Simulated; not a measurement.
The coordinates of a crystal:

```yaml
crystal:
  lattice:
    - [2.72479, 0.00000, 0.00000]
    - [-1.36239, 2.35974, 0.00000]
    - [0.00000, 0.00000, 4.38484]
  atoms:
    - { symbol: Rh, position: [0.66667, 0.33333, 0.75000] }
    - { symbol: Rh, position: [0.33333, 0.66667, 0.25000] }
```

Describe the structure that this file defines.

Answer. The element is rhodium. It belongs to space group P6_3/mmc (No. 194) and has a primitive hexagonal lattice. It belongs to the family called hexagonal close-packed (Mg type). The cell holds two atoms. Around each Rh lie twelve Rh in an anticuboctahedral arrangement at 2.70 to 2.72 Å. The bonds build a three-dimensional framework.

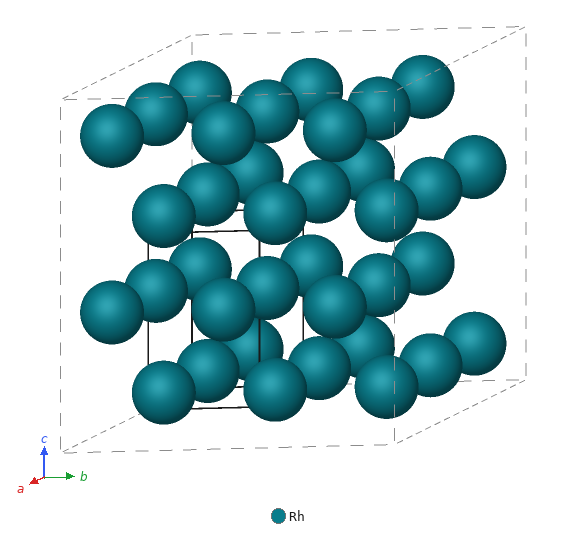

View slightly off an axis, drawn as a spheres-only model. Shown are 3×3×2 repeats of the conventional unit cell, one of them outlined in solid lines. Colours: rhodium blue.

The cell started as a structure listed in the Materials Project. The structure drawn was relaxed with DFT PBE, scalar-relativistic, plane waves, PAW.

Timing: a run of the PBE cell relaxation behind this (2 atoms in its input) took 36 s of wall time on one thread of Intel Xeon Platinum 8488C (Sapphire Rapids), with a peak memory of 0.46 GiB. The host was shared, so the time is rough. The program was a development build.
